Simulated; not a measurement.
Read the following structure.

```
CELL_PARAMETERS angstrom
3.55855 0.00000 0.00000
-1.77927 3.08179 0.00000
0.00000 0.00000 4.51521
ATOMIC_POSITIONS crystal
Mg 0.66667 0.33333 0.75000
Mg 0.33333 0.66667 0.25000
O 0.66667 0.33333 0.25000
O 0.33333 0.66667 0.75000
```

What does this file describe?

Answer. Formula: MgO. Space group: P6_3/mmc (No. 194). Lattice: primitive hexagonal. The cell holds 4 atoms (2 Mg, 2 O), Z = 2. The polyhedra are MgO5 trigonal bipyramids; they share corners and edges. Mg bonds to five O in a distorted trigonal bipyramidal arrangement at 2.05 to 2.26 Å. The neighbours of O are five Mg in a distorted trigonal bipyramidal arrangement at 2.05 to 2.26 Å. The bonds build a three-dimensional framework.

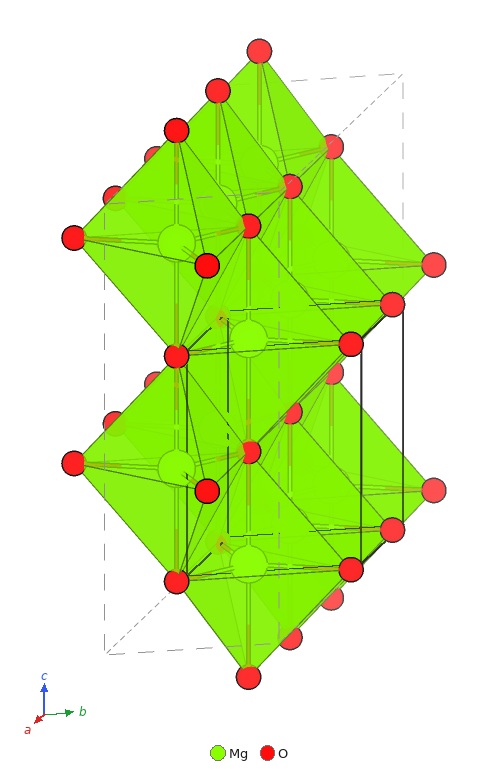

An orthographic polyhedral view of the structure, slightly off an axis. The drawing covers 3×1×2 cells, and the solid lines enclose one conventional unit cell. Some atoms of the next cells are drawn as well. Colours: magnesium green, oxygen red.

Its origin is a structure listed in the Materials Project. The cell was then strained or its atoms displaced on purpose. It went into a calculation with the program.

At this level of theory the cell isn't at rest (stretched, at -11 GPa), so its distances can differ from those at equilibrium, the more so the softer the solid.

The PBEsol single point behind this (4 atoms in its input) took 1.9 s on one thread (processor not recorded). The command was `dft run input.yaml --threads 1 --pin off --max-ram 1331MiB --backend cpu --events-out ev --progress --plain --runs-dir out`. The program was a development build.
